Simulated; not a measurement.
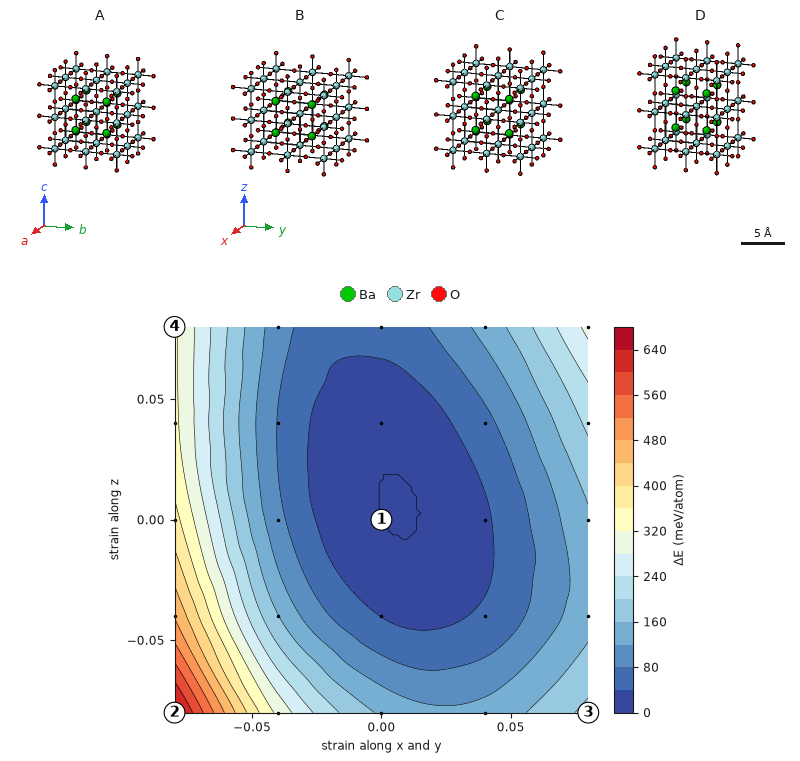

Solid BaZrO$_{3}$ (Pm-3m): the cell is strained equally along x and y and separately along z, with the atoms kept at their fractional coordinates. x, y and z are the Cartesian axes of the input. The map is interpolated between the computed points (dots). The frames are shuffled; each belongs to one numbered point. Style: ball-and-stick. Shown: the cell of the calculation, repeated 2 × 2 × 2 with one cell outlined, slightly off an axis.

These are results of DFT r2SCAN, scalar-relativistic, plane waves, PAW, not measurements. (plane-wave cutoff 500 eV; k-point mesh 6 × 6 × 6; occupations gaussian; smearing width 0.05 eV; no spin polarisation). Energies (free energies at the smearing named) are counted from the cell as listed in its source, which wasn't relaxed.

Question: Which frame belongs to which numbered point?

Answer: Point 1 is frame C, at (0.000, 0.000) and 0 meV/atom; 2 is frame A, at (−0.080, −0.080) and 665 meV/atom; 3 is frame B, at (0.080, −0.080) and 210 meV/atom; 4 is frame D, at (−0.080, 0.080) and 326 meV/atom. In pairs of (strain along x and y; strain along z): the lowest computed point lies at (0.000, 0.000) (0 meV/atom), the highest at (−0.080, −0.080) (665 meV/atom). The valley is tilted: raising the in-plane strain is made harder by raising the strain along z. Over the ranges scanned the energy rises more along the first axis, the in-plane strain. The pressure runs from −21.8 GPa at (0.080, 0.080) to 77.7 GPa at (−0.080, −0.080).

Run times: 25 of the runs behind this (r2SCAN single point; inputs of 5 atoms) needed 4.7 to 13 s of wall time each (median 10 s), on one thread of Arm Neoverse V2. Launch command: `dft run input.yaml --threads 1 --pin off --max-ram 2560MiB --backend cpu --events-out ev --progress --plain --runs-dir out`. The hosts were shared, and the program was a development build.
